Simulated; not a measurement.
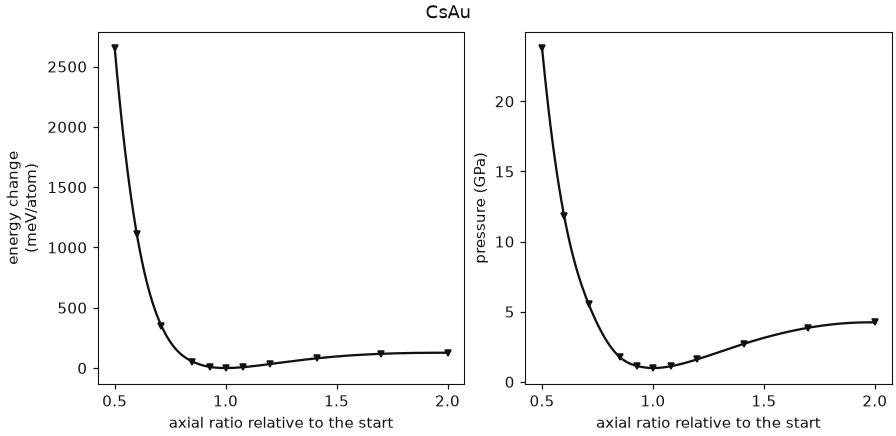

The plot gives the computed energy change and pressure against relative axial ratio for CsAu, space group Pm-3m (No. 221).

Starting cell:
```
CELL_PARAMETERS angstrom
4.25800 0.00000 0.00000
0.00000 4.25800 0.00000
0.00000 0.00000 4.25800
ATOMIC_POSITIONS crystal
Cs 0.50000 0.50000 0.50000
Au 0.00000 0.00000 0.00000
```

Method: deformation of a crystal at fixed volume, lengths along the axis scaled against those across it, fractional coordinates fixed, by plane-wave density functional theory with PAW datasets, free energies less that of the undisturbed cell, pressure positive in compression; scalar-relativistic. Level: PBE, no spin polarisation.

wave cutoff 420 eV; k mesh 8×8×8; occupations Gaussian; smearing width 0.05 eV; k shift (0, 0, 0) (mesh steps); start as given; path trigonal; axis direction (0.5774, 0.5774, 0.5774) (Cartesian unit vector).

At which relative axial ratio is the energy change least?

The lowest computed point is at relative axial ratio 1.00 (0 meV/atom), and no other minimum shows.

How does the pressure vary with relative axial ratio?

It goes from 23.8 GPa at relative axial ratio 0.50 to 4.2 GPa at 2.00, not monotonically, with a low of 1.0 GPa at 1.00.

Note: gap closes along the scan on a mesh chosen for the insulator; reference crystal is not relaxed.

Run times: 11 of the runs behind this (PBE single point; inputs of 2 atoms) took 2.8 to 7.5 s of wall time each (median 5.6 s), on one thread (processor not recorded). Launch command: `dft run input.yaml --threads 1 --pin off --max-ram 1228MiB --backend cpu --events-out ev --progress --plain --runs-dir out`. The program was a development build.
